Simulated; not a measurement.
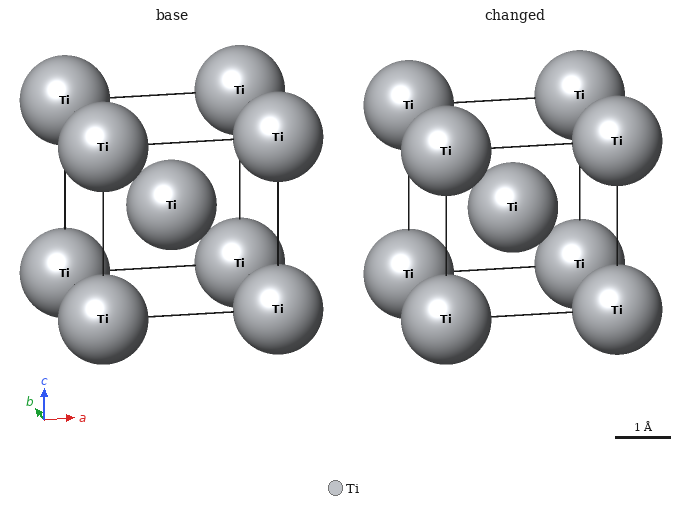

Left: a symmetric starting cell of Ti. Right: the same structure after one change, at the same scale. The picture is a spheres-only view of the conventional cell (2 times the calculation's cell), seen slightly off an axis. Lengths and directions refer to the drawn axes.

The calculation used DFT PBEsol, scalar-relativistic, plane waves, PAW. Settings: plane-wave cutoff 420 eV; k-point mesh 18 × 18 × 18; occupations gaussian; smearing width 0.1 eV; no spin polarisation.

**Which change leads from the left to the right?**

All lengths are scaled by −2.2 % (volume −6.6 %), the atoms keeping their fractional coordinates. No relaxation follows. The starting cell wasn't computed here and needn't be at equilibrium, so the pressure needn't be due to the change alone.

**How do the computed properties respond?**

Among the bonded contacts that change: Ti–Ti 2.842 → 2.779 Å. The space group stays Im-3m (No. 229). The pressure is 0.2 GPa (not all of it need come from the change, since the unchanged cell can be under pressure at this level too). All forces vanish by symmetry.

Cost: the PBEsol single point behind this took 5 s of wall time on one thread (processor not recorded). The command was `dft run input.yaml --threads 1 --pin off --max-ram 1331MiB --backend cpu --events-out ev --progress --plain --runs-dir out`. The program was a development build.
